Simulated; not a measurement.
## HfS: an electron-density study

Space group P-6m2; the calculation finds a residual pressure of about 2 GPa at this fixed cell. The cell comes from a database of computed structures, not from a measurement.

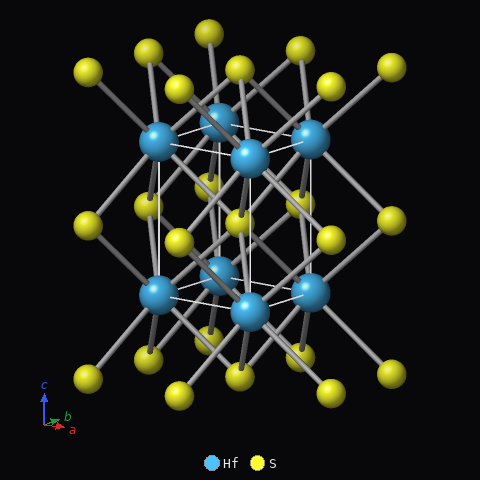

The conventional cell.

Input

```
crystal:
  lattice:
    - [3.3851959966, 0.0, 0.0]
    - [-1.6925979983, 2.9316657298, 0.0]
    - [0.0, 0.0, 3.42923596]
  atoms:
    - { symbol: Hf, position: [0.0, 0.0, 0.0] }
    - { symbol: S, position: [0.66666667, 0.33333333, 0.5] }
basis:
  ecutwfc: 420
  fft_grid_basis: typed
kpoints:
  mp_grid: { grid: [9, 9, 8] }
hamiltonian:
  xc: pbe
scf:
  occupations: { method: gaussian, width: 0.05 }
output:
  forces: true
  stress: true
  eigenvalues: true
  bader: true
  write_density: true
  volumetric_format: npy
  elf: true
```

Launched as:

```sh
dft run input.yaml --threads 1 --pin off --max-ram 2560MiB --backend cpu --events-out ev --progress --plain --runs-dir out
```

The picture shows the conventional cell (a = 3.39 Å, b = 3.39 Å, c = 3.43 Å, α = 90.00°, β = 90.00°, γ = 120.00°).

Computed with DFT PBE, scalar-relativistic, plane waves, PAW.

Core electrons are frozen (PAW), so the maps are meaningful between the atoms, not at the nuclei.

Part 1: Bonding charge

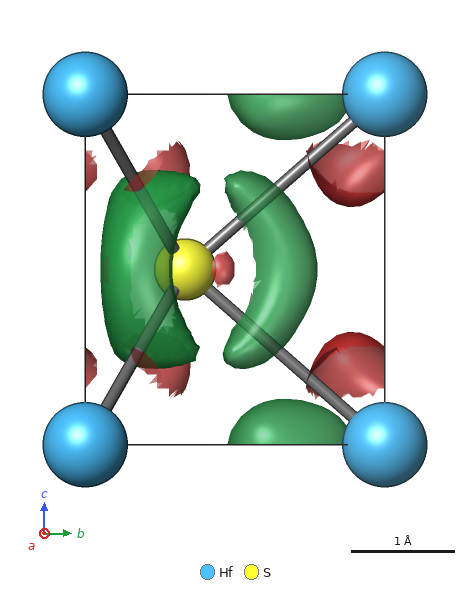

*Bonding charge density, ρ(crystal) − Σ ρ(neutral atoms): green surfaces at +0.04 and red ones at −0.04 e/Å³, in the conventional cell seen along the a axis (the regions close to the nuclei are left out). Cores are masked to 1.0 Å (Hf) and 0.7 Å (S).*

Q: Read the map: where is density gained and where lost?

A: Hf–S (2.60 Å): Δρ is +0.03 e/Å³ at the midpoint.
Hf–Hf (3.39 Å): Δρ is +0.019 e/Å³ at the midpoint.
Over the whole cell, outside the masked cores, the largest gain, 0.07 e/Å³, lies 0.9 Å from a sulfur nucleus, and the largest loss lies at the edge of the masked core of Hf.
The rearranged charge, half the integral of |Δρ|, is about 0.20 e an atom.
Bader charges: Hf +1.37 and S −1.37 e.

Part 2: States by energy

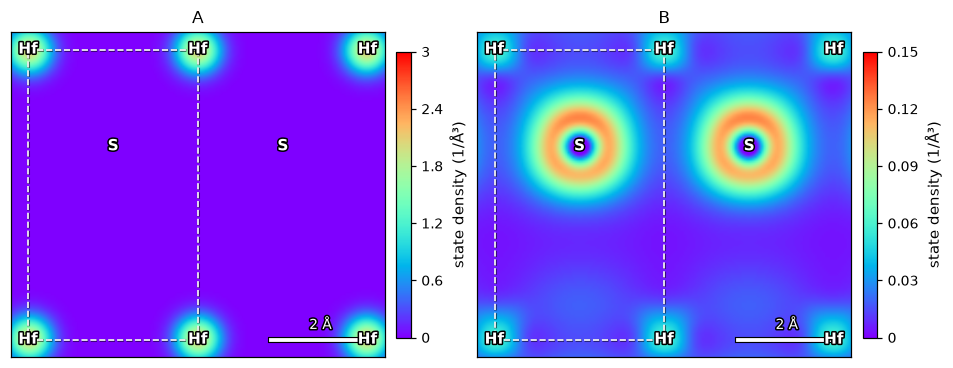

HfS: densities of the states in two energy windows, on the (110) plane of the conventional cell.

Q: The windows, about the Fermi level, are −12.64 to −12.46 eV and −8.9 to −3.6 eV. Which panel shows which?

A: Panel A: −12.64 to −12.46 eV, a separate group of bands (semicore or deep states), mainly Hf 4f (over 95 %).
Panel B: −8.9 to −3.6 eV, a separate group of bands, mainly S 3p (70 %) and Hf 5d (20 %).
The characters are Löwdin shares on a minimal set of atomic orbitals.

Part 3: Change of volume

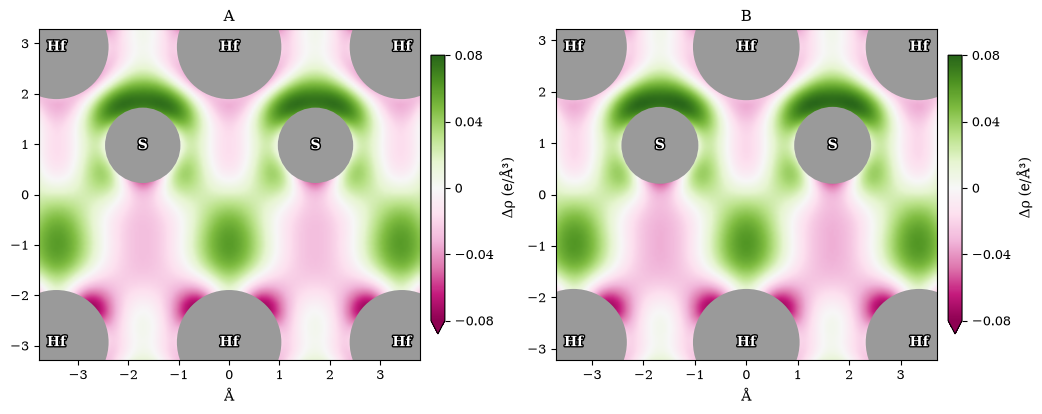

HfS: deformation density on the (110) plane of the conventional cell at two volumes, with the same fractional coordinates and one colour scale. Grey discs cover the cores. Panel B has 94 % of the volume of panel A.

Q: How do bonds, bonding charge and pressure respond to this change of volume?

A: From A to B, Hf–S goes from 2.60 to 2.55 Å, and Δρ at its midpoint from +0.026 to +0.029 e/Å³.
- The pressure is 2 GPa in A and 14 GPa in B.
- Bader charges in A: Hf +1.37 and S −1.37 e; in B: Hf +1.36 and S −1.36 e.
- The rearranged charge is 0.20 e an atom in A and 0.19 e in B.

Part 4: Putting it together

Charge passes from Hf (Pauling electronegativity 1.30) to S (2.58), the direction that the scale predicts; the Bader charges fall short of whole formal charges, as they usually do. The two pressures give a mean stiffness −ΔP/Δln V of about 183 GPa over this range, with the atoms held at their fractional positions.

Run times: 14 s (base cell), 4.2 s (state densities) and 14 s (scaled cell), on 1 thread of Arm Neoverse V2 (shared host).
